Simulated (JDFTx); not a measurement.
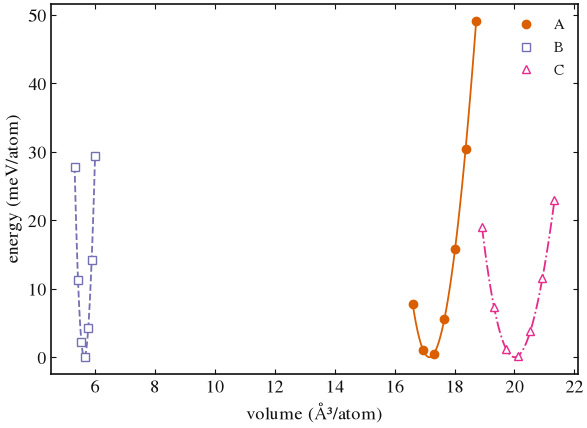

The figure shows the energy against volume, with one curve for each compound, for C, Si and TiAs (all in space group P6_3/mmc (No. 194)). The labels are replaced by letters.

Calculation (JDFTx 1.7.0 (patched build)): plane-wave DFT, no spin polarisation; energies at scaled volumes of the given cell, shape and fractions fixed, counted from the fit's minimum, third-order Birch-Murnaghan fit. Level: PBEsol.

- occupations: Fermi–Dirac
- smearing width: 0.05 eV
- potentials: PseudoDojo SR PBEsol 0.4.1 standard

Which letter stands for which compound?

Answer. A: TiAs; B: C; C: Si.

Keep in mind: the atomic fractions, and in a volume scan the shape, are frozen while scaling, which makes layered, chain and framework solids too stiff.
